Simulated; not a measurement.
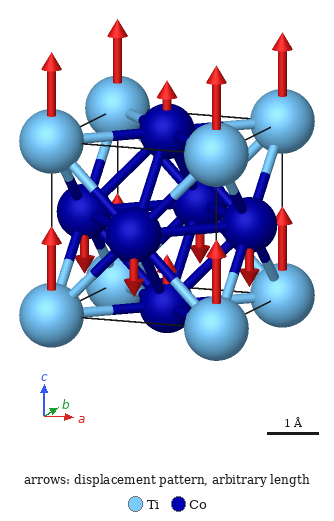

Lattice vibrations of a crystal of TiCo₃, space group Pm-3m (No. 221), at the zone centre. The optical levels lie at 205 (×3), 230 (×3), 298 (×3) cm⁻¹. One mode is drawn. The red arrows give the relative displacements of the atoms. The picture is a ball-and-stick view of the cell of the calculation, seen slightly off an axis.

Method: DFT LDA, scalar-relativistic, plane waves, PAW. Set-up: plane-wave cutoff 420 eV; k-point mesh 12 × 12 × 12; occupations fermi dirac; smearing width 0.15 eV; no spin polarisation.

The frequencies depend somewhat on the k-mesh and the smearing.

Q: Which of these frequencies is the drawn mode's?

A: The level at 298 cm⁻¹. This is the T₁u mode (triply degenerate; one member of the set is drawn), the highest optical level, infrared-active by symmetry. All motion is along c; the kinetic energy is shared as Co 56 %, Ti 44 %. In this calculation the crystal has no gap, so free carriers would screen its infrared response.

Timing: a run of the LDA phonon calculation behind this took 2.4 min on 2 threads of Arm Neoverse V1, with a peak memory of 2.1 GiB. Command: `dft run input.yaml --threads 2 --pin off --max-ram 6144MiB --backend cpu --events-out ev --progress --plain --runs-dir out`. The host was shared with other jobs. The program was a development build.
